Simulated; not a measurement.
```cif
data_structure
_symmetry_space_group_name_H-M 'P 1'
_symmetry_Int_Tables_number 1
_cell_length_a 5.5715
_cell_length_b 5.5715
_cell_length_c 5.5715
_cell_angle_alpha 60.053
_cell_angle_beta 60.053
_cell_angle_gamma 60.053
_cell_volume 122.44
loop_
_atom_site_label
_atom_site_type_symbol
_atom_site_fract_x
_atom_site_fract_y
_atom_site_fract_z
_atom_site_occupancy
Zn1 Zn 0.67591 0.65511 0.66069 1
Zn2 Zn 0.32736 0.34258 0.32177 1
Zn3 Zn 0.98844 0.99402 0.00925 1
H1 H 0.06400 0.46735 0.90408 1
H2 H 0.80068 0.23741 0.39733 1
H3 H 0.57074 0.73066 0.13401 1
H4 H 0.51425 0.18092 0.84758 1
H5 H 0.19196 0.85863 0.52529 1
O1 O 0.44030 0.72970 0.06413 1
O2 O 0.06303 0.39746 0.77363 1
O3 O 0.73079 0.10697 0.39636 1
O4 O 0.93038 0.59705 0.26371 1
O5 O 0.58578 0.25244 0.91911 1
O6 O 0.26349 0.93016 0.59682 1
```

Computed pressure about −4 GPa in this cell; computed without spin polarisation.

Method: DFT PBE+D3(BJ), scalar-relativistic, plane waves, PAW.

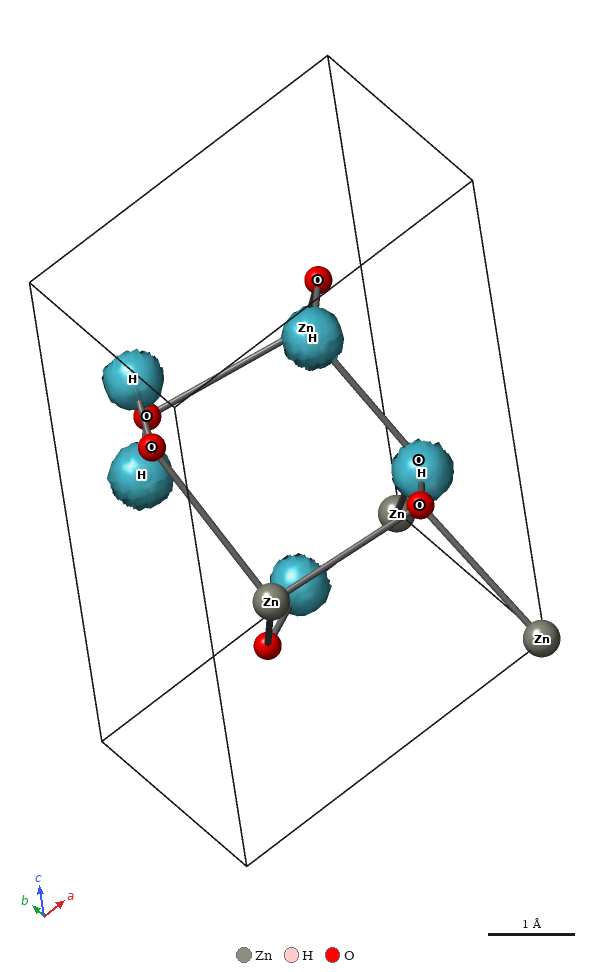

Zn₃H₅O₆ (cell with a defect). Isosurface of the ELF at 0.9 (cyan), seen slightly off an axis. Core shells and regions of very low density are left out. Sticks mark near contacts.

In a PAW calculation such maps are meaningful between the atoms, not at the nuclei.

**Describe the localisation domains.**

The ELF exceeds this value in five regions around hydrogen nuclei, counted in one cell of 14 atoms. Any copies at cell faces, edges or corners count once. Profiles from the grid: O–H (0.98 Å): the ELF climbs to about 1 towards the hydrogen, as it does in any bond to H: a covalent bond by its length. Zn–O (2.03 Å): the ELF peaks at about 0.80 in the valence shell of O, 0.6 Å from its nucleus, and is about 0.25 at the midpoint (no shared electron pair shows on this line).

**Metal or insulator at this level of theory?**

It has no gap at the Fermi level in this calculation.

The PBE+D3(BJ) relaxation behind this (14 atoms in its input) needed 81 s (wall time) on 4 threads of Arm Neoverse V1, with a peak memory of 0.58 GiB. Launch command: `dft run input.yaml --threads 4 --pin off --max-ram 9216MiB --backend cpu --events-out ev --progress --plain --runs-dir out`. The host was shared, and the program was a development build.
